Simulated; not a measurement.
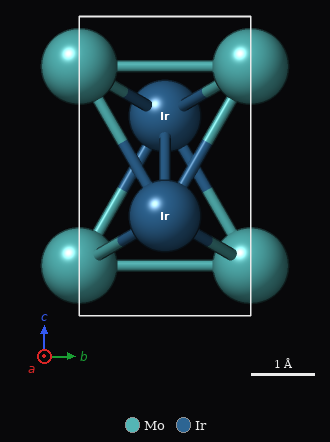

Figure 1. The structure (ball-and-stick view of the cell of the calculation, along the a axis). Near neighbours in the crystal (not all of them lie inside the picture): Mo has 8 Ir at 2.73 to 2.77 Å and 4 Mo at 2.73 to 2.75 Å; Ir has 4 Ir at 2.73 to 2.75 Å and 8 Mo at 2.73 to 2.77 Å.

**Run report: MoIr, band-structure calculation**

- system: MoIr (Pmma, 4 atoms in the cell)
- method: DFT, PBE, PAW with the program's default frozen-core files, scalar-relativistic, no spin polarisation

The structure derives from an entry of the Crystallography Open Database. It belongs to a series of runs on one base structure; here: PAW files in place of LAPW. Figures and captions count atoms from 1; the log counts them from 0 in places.

### What the program printed
```
Mo, Ir: output.efg is read without spin–orbit coupling, which moves field gradients at and beside such atoms by some per cent and up to a factor of two; PAW files take it under magnetization.noncollinear and magnetization.spin_orbit
Engine: dft, x86_64-unknown-linux-gnu
Pseudopotentials: kind: paw
Pseudopotential: Mo, paw, valence charge 14, recommended cutoff 420 eV (normal), Mo.paw
Pseudopotential: Ir, paw, valence charge 17, recommended cutoff 420 eV (normal), Ir.paw
Functional definition: PBE
  parameter kappa = 0.804
  parameter beta = 0.06672455060314922
  exchange = pbe_x(kappa = kappa, mu = beta*pi^2/3)
  correlation = pbe_c(beta = beta)
Crystal: 4 atoms, lattice volume = 58.554 Å³
Basis set: ecut = 420 eV, 1143 PW (Γ), exchange–correlation on 60×40×72 points (8 copies of the dense FFT grid, shifted against one another)
Bands: 38, of which v1, the nominal top of the filled ones, is band 31 counted from 1 (30 counted from 0)
Symmetry: 8 space group operations
Space group: Pmma (ITA 51), of the structure as read, at distance tolerance 3.9e-5 Å
k-points: 175 of 832
Non-local potential: Mo, projectors of the file, l = 0: 3, l = 1: 2, l = 2: 2, l = 3: 1
Non-local potential: Ir, projectors of the file, l = 0: 3, l = 1: 2, l = 2: 2, l = 3: 1
PAW form: soft (Blöchl's): semilocal exchange-correlation on the pseudo side does not see the compensation charge
PAW one-centre angular grid: Mo, 590 points (default); XC on 64 Gauss nodes
PAW one-centre angular grid: Ir, 590 points (default); XC on 64 Gauss nodes
Initial density: superposition of atomic densities (neutral atoms: chi_scale 0, normalization atom), corrected by the library's trained network
Initial wavefunctions: pseudopotential atomic-orbital guess
Functional: x = pbe(κ = 0.804, μ = 0.2195149727645171), c = pbe(β = 0.06672455060314922)
SCF iter   1: F=—  HF=-33783.950360 eV  |F-HF|=—  |Δ(HF+E_count)|=         —  Δρ=9.29e-3  dr2=4.47e-2  ethr=1.77e-3  ⟨swp⟩=5.9  Hψ=22379  notcnv=0  defer=39
preconditioner: auto → Kerker (q_TF=auto, 2.754 Å⁻¹)  [metal: Δε(μ)=0.006 eV  Ē_g=5.574 eV  σ=0.030 eV  W_gap=0.05  n_scr=20 (ndim 8)  ℏωp=26.6 eV  f_vac=0.000  D(μ)=2.33/eV (n_scr^D=16)]
SCF iter   2: F=—  HF=-33783.952820 eV  |F-HF|=—  |Δ(HF+E_count)|=   2.46e-3  Δρ=5.28e-3  dr2=1.45e-2  ethr=7.22e-5  ⟨swp⟩=1.9  Hψ=8758  notcnv=0  defer=231
SCF iter   3: F=—  HF=-33783.953381 eV  |F-HF|=—  |Δ(HF+E_count)|=   5.61e-4  Δρ=4.85e-4  dr2=1.08e-4  ethr=2.34e-5  ⟨swp⟩=2.1  Hψ=8690  notcnv=0  defer=231
SCF iter   4: F=—  HF=-33783.953367 eV  |F-HF|=—  |Δ(HF+E_count)|=   1.40e-5  Δρ=9.46e-5  dr2=7.21e-6  ethr=1.74e-7  ⟨swp⟩=2.0  Hψ=9116  notcnv=0  defer=231
SCF iter   5: F=—  HF=-33783.953346 eV  |F-HF|=—  |Δ(HF+E_count)|=   2.13e-5  Δρ=2.82e-5  dr2=4.56e-7  ethr=1.16e-8  ⟨swp⟩=2.2  Hψ=8148  notcnv=0  defer=231
SCF iter   6: F=-33783.953346 eV  HF=-33783.953346 eV  |F-HF|=8.00e-9  |Δ(HF+E_count)|=   3.80e-8  Δρ=5.12e-6  dr2=1.87e-8  ethr=1.61e-10  ⟨swp⟩=10.9  Hψ=39726  notcnv=0
SCF 1 converged in 6 iterations: F = -33783.953346 eV  dr2 = 1.87e-8
  greatest PAW one-centre occupation: 1.000 electrons in one spin orbital (limit 2), on the Ir atom at site 3 (counted from 0), in its partial waves of l = 0
NSCF: frozen V_eff on 65 k-points
SCF converged after 6 iterations
Free energy (F): -33783.953346 eV
Harris-Foulkes:  -33783.953346 eV  (|F-HF|=8.00e-9)
Internal energy: -33783.946459 eV  (E = F + TS)
E sigma→0 (E₀):  -33783.949902 eV
Entropy (-TS):   -0.006887 eV (-1.722 meV/atom)
Fermi energy:    23.346043 eV
--- Per-component energies (eV) ---
  E_band       = -269.969987
  E_kinetic    = 2130.073053
  E_local      = -3751.859158  (includes V_loc(G=0)·N_el)
  E_nonlocal   = 429.997793
  E_hartree    = 1367.101918
  E_xc         = -904.921888
  E_vxc        = -1060.956413  (∫ρ·V_xc dr)
  E_paw        = -24849.111186  (= ΣΔE_a)
  E_vpaw       = -751.429671  (= ΣTr[D̂ρ^β])
  E_aug_tail   = 0.000195  (compensation charges beyond the density's cutoff)
  E_ewald      = -8205.227184
  E_smearing   = -0.006887  (= −TS)
  E_closure    = 0.000000  (closes the sum)
  Σ components = -33783.953346   (vs F -33783.953346, Δ=0.00e0)
--- Forces (eV/Å), atoms counted from 1 ---
  atom   1  Mo     0.00000000     0.00000000     0.20598107
  atom   2  Mo     0.00000000     0.00000000    -0.20598107
  atom   3  Ir     0.00000000     0.00000000     0.66890695
  atom   4  Ir     0.00000000     0.00000000    -0.66890695
  max |Σ_I F_I| component: 0.00e0 eV/Å
--- Stress (GPa, compression-positive) ---
        6.308343       0.000000       0.000000
        0.000000       6.546187       0.000000
        0.000000       0.000000       7.848962
  P = ⅓ Tr σ = 6.9012 GPa (69.012 kbar)
--- PAW observables at the nuclei: V_zz in 10²¹ V/m², potentials from the cell's mean, atoms counted from 1 ---
  atom   1  Mo V_zz =    -4.893995   η = 0.0781   by run symmetry: allowed
            electrostatic potential = -6367.287156 V   contact ρ = 595271.872546 e/Å³
  atom   2  Mo V_zz =    -4.893995   η = 0.0781   by run symmetry: allowed
            electrostatic potential = -6367.287156 V   contact ρ = 595271.872546 e/Å³
  atom   3  Ir V_zz =    -6.926652   η = 0.8079   by run symmetry: allowed
            electrostatic potential = -15794.519946 V   contact ρ = 11166219.013338 e/Å³
  atom   4  Ir V_zz =    -6.926652   η = 0.8079   by run symmetry: allowed
            electrostatic potential = -15794.519946 V   contact ρ = 11166219.013338 e/Å³
--- Band table (eV; the first three rows and the last of 175) ---
  k-point 0: bands = ["-68.8521", "-68.8319", "-37.5393", "-37.4263", "-25.8632", "-25.7823", "-25.6698", "-25.6155", "-25.5750", "-25.5399", "-11.8485", "-11.7331", "-11.4661", "-11.2655", "-11.1553", "-11.0709", "14.4060", "16.7485", "17.2266", "17.8438", "17.8879", "20.6937", "20.8109", "21.0346", "21.0356", "21.3742", "21.7221", "22.0047", "22.1835", "22.3375", "22.4663", "22.9044", "24.3204", "25.8094", "25.9107", "26.2666", "26.7757", "26.8998"]
  k-point 1: bands = ["-68.8520", "-68.8319", "-37.5395", "-37.4265", "-25.8627", "-25.7810", "-25.6688", "-25.6160", "-25.5748", "-25.5400", "-11.8485", "-11.7348", "-11.4727", "-11.2658", "-11.1559", "-11.0709", "14.5485", "16.8409", "17.2932", "17.8591", "17.9928", "20.5216", "20.7356", "21.1419", "21.1895", "21.3625", "21.8165", "21.9152", "21.9758", "22.2655", "22.4361", "22.7817", "23.6725", "25.9348", "26.0488", "26.5162", "26.6717", "26.9076"]
  k-point 2: bands = ["-68.8520", "-68.8319", "-37.5400", "-37.4268", "-25.8616", "-25.7778", "-25.6664", "-25.6170", "-25.5745", "-25.5403", "-11.8484", "-11.7388", "-11.4887", "-11.2664", "-11.1574", "-11.0708", "14.9495", "17.0251", "17.4884", "17.9057", "18.2963", "20.0376", "20.8542", "21.1739", "21.2120", "21.4429", "21.5885", "21.8009", "22.0734", "22.0771", "22.3048", "22.3938", "23.0477", "25.4883", "25.8011", "25.9092", "25.9893", "26.9273"]
  k-point 174: bands = ["-68.8239", "-68.8239", "-37.3811", "-37.3811", "-25.9186", "-25.9186", "-25.7986", "-25.7986", "-25.5900", "-25.5900", "-11.9702", "-11.9702", "-11.7255", "-11.7255", "-11.2433", "-11.2433", "17.0664", "17.0664", "17.3061", "17.3061", "18.9482", "18.9482", "18.9495", "18.9495", "22.2878", "22.2878", "23.4808", "23.4808", "23.7753", "23.7753", "24.3831", "24.3831", "25.5732", "25.5732", "26.7175", "26.7175", "27.3235", "27.3235"]
--- Löwdin populations: 4 sites ---
  site symbol       q [e]
     0     Mo     14.0784
     1     Mo     14.0784
     2     Ir     16.6739
     3     Ir     16.6739
  spilling = 0.007990 (of n_electrons = 62.000000)
--- Bader charges: 4 sites ---
  site symbol  charge [e]  shift [e]
     0     Mo      0.7804     0.0005
     1     Mo      0.7804     0.0005
     2     Ir     -0.7804     0.0005
     3     Ir     -0.7804     0.0005
  estimated error of the sums over rays = 6.7e-4 e
```

### File bader_charges.tsv
```
# site	symbol	x_ang	y_ang	z_ang	partial_charge_e	electrons	volume_ang3	relative_density_drop	shared_charge_e	partial_wave_shift_e
# quadrature_error_electrons = 6.7e-4
0	Mo	1.1073	0.0000	0.8023	0.78042	41.21958	12.67	-	0.78042	0.00050
1	Mo	3.3218	0.0000	4.0017	0.78043	41.21957	12.67	-	0.78043	0.00050
2	Ir	1.1073	1.3760	3.2043	-0.78042	77.78042	16.61	-	-0.78042	0.00050
3	Ir	3.3218	1.3760	1.5997	-0.78043	77.78043	16.61	-	-0.78043	0.00050
```

### File dos.tsv
```
# E-E_F[eV]	g_bin_mean(E)[states/eV]	N(E)
# format = dft-dos/2
# fermi_ev = 23.346043
# fermi_mp_grid = 8 13 8
# fermi_mp_shift = 0 0 0
# tetrahedron_fermi_ev = 23.341248
# g_bin_mean(E): the states in a bin one row spacing wide, centred on E, divided by that spacing. States that the method places at a single energy (under output.dos.method: tetrahedron, those of a tetrahedron whose four corners have one energy) are counted whole in the row whose bin holds that energy (on the edge of two bins, in the lower row). The sum of g_bin_mean over a run of rows, times the row spacing, is the number of states from half a spacing under the first of them to half a spacing over the last (a plain sum, not the trapezoid rule).
-14.000000	0.000000e0	3.200000e1
-13.800000	0.000000e0	3.200000e1
-13.600000	0.000000e0	3.200000e1
-13.400000	0.000000e0	3.200000e1
-13.200000	0.000000e0	3.200000e1
-13.000000	0.000000e0	3.200000e1
-12.800000	0.000000e0	3.200000e1
-12.600000	0.000000e0	3.200000e1
-12.400000	0.000000e0	3.200000e1
-12.200000	0.000000e0	3.200000e1
-12.000000	0.000000e0	3.200000e1
-11.800000	0.000000e0	3.200000e1
-11.600000	0.000000e0	3.200000e1
-11.400000	0.000000e0	3.200000e1
-11.200000	0.000000e0	3.200000e1
-11.000000	0.000000e0	3.200000e1
-10.800000	0.000000e0	3.200000e1
-10.600000	0.000000e0	3.200000e1
-10.400000	0.000000e0	3.200000e1
-10.200000	0.000000e0	3.200000e1
-10.000000	0.000000e0	3.200000e1
-9.800000	0.000000e0	3.200000e1
-9.600000	0.000000e0	3.200000e1
-9.400000	0.000000e0	3.200000e1
-9.200000	0.000000e0	3.200000e1
-9.000000	2.460164e-4	3.200000e1
-8.800000	4.931322e-2	3.200211e1
-8.600000	1.268496e-1	3.202191e1
-8.400000	1.730352e-1	3.205102e1
-8.200000	2.274017e-1	3.209159e1
-8.000000	2.711399e-1	3.214123e1
-7.800000	3.254872e-1	3.220057e1
-7.600000	4.098843e-1	3.227322e1
-7.400000	4.982335e-1	3.236506e1
-7.200000	5.500565e-1	3.246987e1
-7.000000	6.326139e-1	3.258633e1
-6.800000	8.163209e-1	3.272795e1
-6.600000	1.226179e0	3.292092e1
-6.400000	2.413538e0	3.326093e1
-6.200000	2.775297e0	3.383857e1
-6.000000	2.618794e0	3.433867e1
-5.800000	3.762740e0	3.497095e1
-5.600000	4.600683e0	3.581375e1
-5.400000	5.560364e0	3.687129e1
-5.200000	4.413156e0	3.784538e1
-5.000000	4.749556e0	3.875727e1
-4.800000	4.016873e0	3.969922e1
-4.600000	4.381718e0	4.043893e1
-4.400000	5.551038e0	4.145898e1
-4.200000	5.087613e0	4.258550e1
-4.000000	4.626711e0	4.354707e1
-3.800000	3.816935e0	4.430621e1
-3.600000	5.034830e0	4.523837e1
-3.400000	4.690335e0	4.632575e1
-3.200000	2.300497e0	4.693008e1
-3.000000	3.489659e0	4.741947e1
-2.800000	5.641291e0	4.837911e1
-2.600000	4.998753e0	4.949259e1
-2.400000	4.958657e0	5.045696e1
-2.200000	6.161978e0	5.155413e1
-2.000000	6.285309e0	5.277419e1
-1.800000	5.766476e0	5.409964e1
-1.600000	3.480475e0	5.497976e1
-1.400000	3.670301e0	5.564678e1
-1.200000	5.594251e0	5.653687e1
-1.000000	4.643630e0	5.762492e1
-0.800000	4.629856e0	5.851413e1
-0.600000	5.116558e0	5.953707e1
-0.400000	4.812522e0	6.053777e1
-0.200000	3.583406e0	6.137209e1
0.000000	2.902682e0	6.201393e1
0.200000	2.385624e0	6.253469e1
0.400000	2.048028e0	6.297660e1
0.600000	1.897119e0	6.336620e1
0.800000	1.867348e0	6.374060e1
1.000000	2.211980e0	6.412834e1
1.200000	2.747056e0	6.464171e1
1.400000	3.036471e0	6.520336e1
1.600000	3.704467e0	6.588011e1
1.800000	4.092203e0	6.668598e1
2.000000	4.760665e0	6.755220e1
2.200000	4.535735e0	6.850697e1
2.400000	4.949837e0	6.945078e1
2.600000	3.863315e0	7.031753e1
2.800000	4.256478e0	7.114163e1
3.000000	4.285468e0	7.196323e1
3.200000	5.405040e0	7.299111e1
3.400000	3.425847e0	7.390157e1
3.600000	1.818546e0	7.438680e1
3.800000	1.398277e0	7.469862e1
4.000000	1.023246e0	7.493247e1
4.200000	7.941813e-1	7.512126e1
4.400000	5.393349e-1	7.524655e1
4.600000	4.645921e-1	7.534605e1
4.800000	4.146716e-1	7.543289e1
5.000000	3.988591e-1	7.551411e1
5.200000	3.669423e-1	7.559106e1
5.400000	3.475904e-1	7.566161e1
5.600000	3.633619e-1	7.573200e1
5.800000	4.193190e-1	7.581101e1
6.000000	3.853837e-1	7.589191e1
6.200000	2.940325e-1	7.596461e1
6.400000	5.573844e-2	7.599873e1
6.600000	0.000000e0	7.600000e1
6.800000	0.000000e0	7.600000e1
7.000000	0.000000e0	7.600000e1
7.200000	0.000000e0	7.600000e1
7.400000	0.000000e0	7.600000e1
7.600000	0.000000e0	7.600000e1
7.800000	0.000000e0	7.600000e1
8.000000	0.000000e0	7.600000e1
```

### File populations.tsv
```
# site	symbol	l	j	q
# orbitals = lowdin
# n_electrons = 62.000000
# spilling = 0.007990
0	Mo	0_4S	-	1.957943
0	Mo	0_5S	-	0.819041
0	Mo	1_4P	-	5.989502
0	Mo	2_4D	-	5.311958
1	Mo	0_4S	-	1.957943
1	Mo	0_5S	-	0.819041
1	Mo	1_4P	-	5.989502
1	Mo	2_4D	-	5.311958
2	Ir	0_5S	-	1.977751
2	Ir	0_6S	-	0.883876
2	Ir	1_5P	-	5.993479
2	Ir	2_5D	-	7.818762
3	Ir	0_5S	-	1.977751
3	Ir	0_6S	-	0.883876
3	Ir	1_5P	-	5.993479
3	Ir	2_5D	-	7.818762
```

### File v_z.tsv
```
# z_ang	v_es[eV]	v_tot[eV]
# format = dft-planar-average/11
# xc	pbe
# density_cutoff_ev	1680
# datasets	Mo=:simpson_from_first_knot:soft	Ir=:simpson_from_first_knot:soft
# lattice	4.429000000	0.000000000	0.000000000
# lattice	0.000000000	2.752000000	0.000000000
# lattice	0.000000000	0.000000000	4.804000000
# sites	4
# site	42	1.107250000	0.000000000	0.802268000
# site	42	3.321750000	0.000000000	4.001732000
# site	77	1.107250000	1.376000000	3.204268000
# site	77	3.321750000	1.376000000	1.599732000
0.000000	1.711017e1	5.335352e0
0.133444	1.654302e1	4.605896e0
0.266889	1.503368e1	2.653811e0
0.400333	1.302589e1	7.999529e-2
0.533778	1.092430e1	-2.568792e0
0.667222	8.855714e0	-5.171060e0
0.800667	6.856097e0	-7.713425e0
0.934111	5.151160e0	-9.940984e0
1.067556	4.060611e0	-1.145553e1
1.201000	3.786105e0	-1.194078e1
1.334444	4.344340e0	-1.131756e1
1.467889	5.609405e0	-9.739411e0
1.601333	7.363217e0	-7.531301e0
1.734778	9.362893e0	-5.042851e0
1.868222	1.144504e1	-2.488181e0
2.001667	1.355377e1	1.071593e-1
2.135111	1.558273e1	2.659995e0
2.268556	1.714785e1	4.643725e0
2.402000	1.774272e1	5.391296e0
2.535444	1.714785e1	4.643725e0
2.668889	1.558273e1	2.659995e0
2.802333	1.355377e1	1.071593e-1
2.935778	1.144504e1	-2.488181e0
3.069222	9.362893e0	-5.042851e0
3.202667	7.363217e0	-7.531301e0
3.336111	5.609405e0	-9.739411e0
3.469556	4.344340e0	-1.131756e1
3.603000	3.786105e0	-1.194078e1
3.736444	4.060611e0	-1.145553e1
3.869889	5.151160e0	-9.940984e0
4.003333	6.856097e0	-7.713425e0
4.136778	8.855714e0	-5.171060e0
4.270222	1.092430e1	-2.568792e0
4.403667	1.302589e1	7.999529e-2
4.537111	1.503368e1	2.653811e0
4.670556	1.654302e1	4.605896e0
```

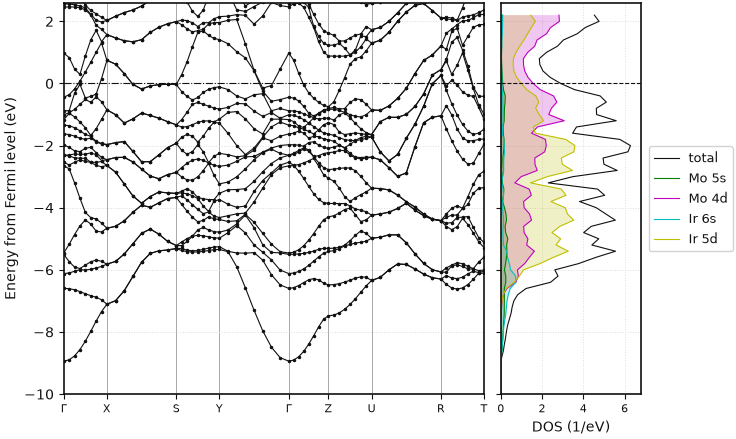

Figure 2. Band structure along Γ–X–S–Y–Γ–Z–U–R–T and density of states (projected on Löwdin-orthogonalised atomic shells), with energies from the Fermi level. Bands cross the Fermi level: a metal at this level of theory.

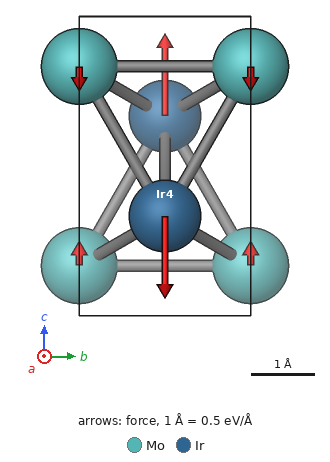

Figure 3. Forces on the atoms as red arrows (ball-and-stick view of the cell of the calculation, along the a axis; atoms are numbered from 1 in the order of the input). The largest act on Ir3, Ir4 (0.67 eV/Å); Mo1, Mo2 (0.21 eV/Å). The geometry is not a stationary point of this energy.

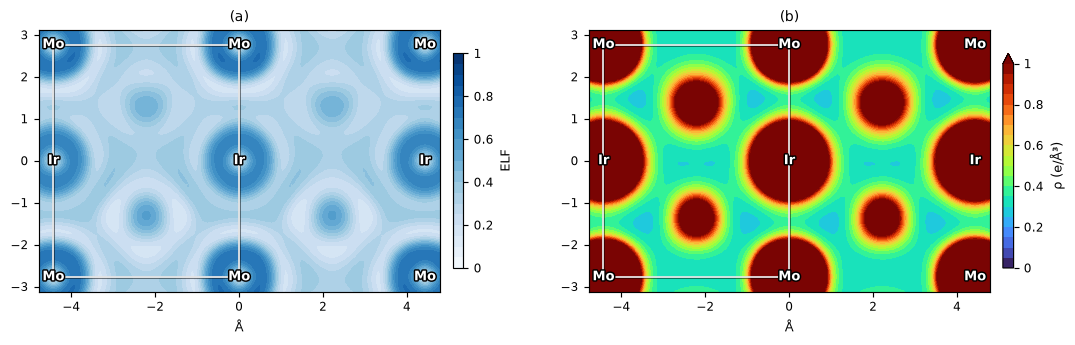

Figure 4. (a) electron localisation function; (b) valence electron density on the (011̄) plane of the conventional cell. The section cuts through Mo and Ir sites. Mo–Ir (2.77 Å): the density is about 0.38 e/Å³ at the midpoint; the ELF is about 0.35 at the midpoint (no localised pair between them). Away from the nuclei the density in this plane falls to 0.28 e/Å³ at its lowest. The strong features right at Mo and Ir lie inside the PAW spheres (semicore, d or f shells) and say nothing about bonding. In a PAW calculation such maps are meaningful between the atoms, not at the nuclei.

This output came from the following input.

### The input
```yaml
crystal:
  lattice:
    - [4.429, 0.0, 0.0]
    - [0.0, 2.752, 0.0]
    - [0.0, 0.0, 4.804]
  atoms:
    - { symbol: Mo, position: [0.25, 0.0, 0.167] }
    - { symbol: Mo, position: [0.75, 0.0, 0.833] }
    - { symbol: Ir, position: [0.25, 0.5, 0.667] }
    - { symbol: Ir, position: [0.75, 0.5, 0.333] }
kpoints:
  mp_grid: { grid: [8, 13, 8] }
  band_path:
    path:
      - [0.0, 0.0, 0.0]
      - [0.5, 0.0, 0.0]
      - [0.5, 0.5, 0.0]
      - [0.0, 0.5, 0.0]
      - [0.0, 0.0, 0.0]
      - [0.0, 0.0, 0.5]
      - [0.5, 0.0, 0.5]
      - [0.5, 0.5, 0.5]
      - [0.0, 0.5, 0.5]
    npoints: 8
scf:
  occupations: { method: fermi_dirac, width: 0.03 }
hamiltonian:
  xc: pbe
  pseudopotentials: { kind: paw }
output:
  forces: true
  stress: true
  eigenvalues: true
  efg: { contact_densities: true }
  populations: true
  bader: true
  dos: { projected: true, de: 0.2, e_range: [-14, 8] }
  write_density: true
  write_potential: true
  elf: true
  volumetric_format: npy
```

Command:
```bash
dft run input.yaml --threads 1 --pin off --max-ram 3072MiB --backend cpu --events-out ev --progress --plain --runs-dir out
```

### Key numbers

| quantity | value |
| --- | --- |
| outcome | converged |
| space group (tolerance 0.01 Å) | Pmma (51) |
| electrons treated | 62 |
| free energy | −33783.9533 eV |
| Fermi energy | 23.346 eV |
| pressure | 6.90 GPa |
| field gradient V_zz (10²¹ V/m²) | Mo −4.89, Mo −4.89, Ir −6.93, Ir −6.93 |
| electronic character | metal |
| largest force (length of the vector) | 0.669 eV/Å |
| hardware | 1 thread of an x86-64 CPU, shared host |
| wall time | 78 s |
| peak memory | 0.61 GiB |

### Notes

The program warns: the field gradients leave out spin–orbit coupling. Spin–orbit coupling is left out, which matters for Ir. The cell is under a pressure of 6.9 GPa at this level, so it is not at its volume of zero pressure.
